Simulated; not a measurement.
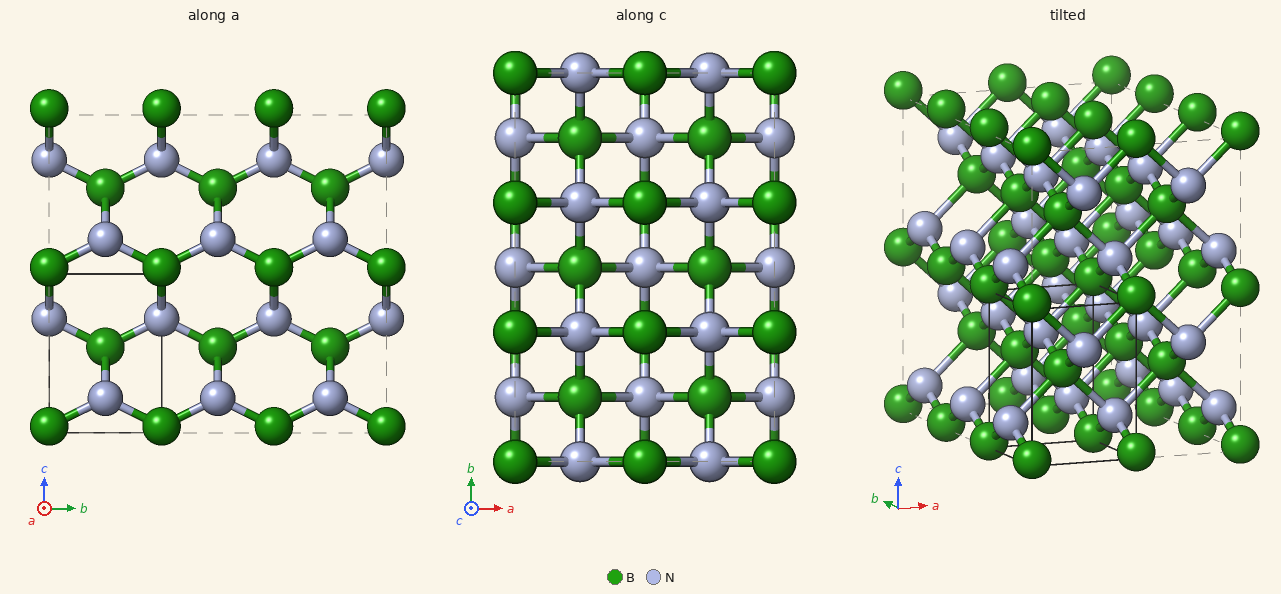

Ball-and-stick representation of a periodic structure, projected along the a axis, along the c axis and slightly off an axis. The structure is repeated 2×3×2 times; solid lines mark one conventional unit cell. Cell: a = 2.552 Å, b = 2.552 Å, c = 3.610 Å, α = 90.00°, β = 90.00°, γ = 90.00°.

- Its composition is BN.
- The structure has Imm2 (No. 44) symmetry and a body-centred orthorhombic lattice.
- Counting shared atoms by their share gives 2 B, 2 N, or 4 atoms.
- B is linked to four N in a distorted tetrahedral arrangement at about 1.4 to 1.7 Å. The N atoms are each bonded to four B in a distorted tetrahedral arrangement at about 1.4 to 1.7 Å.
- The bonds build a three-dimensional framework.

It derives from a structure listed in the Materials Project. The cell was then strained or its atoms displaced on purpose. An electronic-structure calculation with the program was run on it.

At this level of theory the run's own cell isn't at rest (compressed, at 20 GPa and force components up to 5.5 eV/Å), so its distances can differ from those at equilibrium, the more so the softer the solid.

Time and hardware: the r2SCAN single point behind this (2 atoms in its input) took 3.7 s on 2 threads of virtual AMD Turin (Zen 5), with a peak memory of 0.41 GiB. Launch command: `dft run input.yaml --threads 2 --pin off --max-ram 5120MiB --backend cpu --events-out ev --progress --plain --runs-dir out`. The host was shared, so the time is rough. The program was a development build.
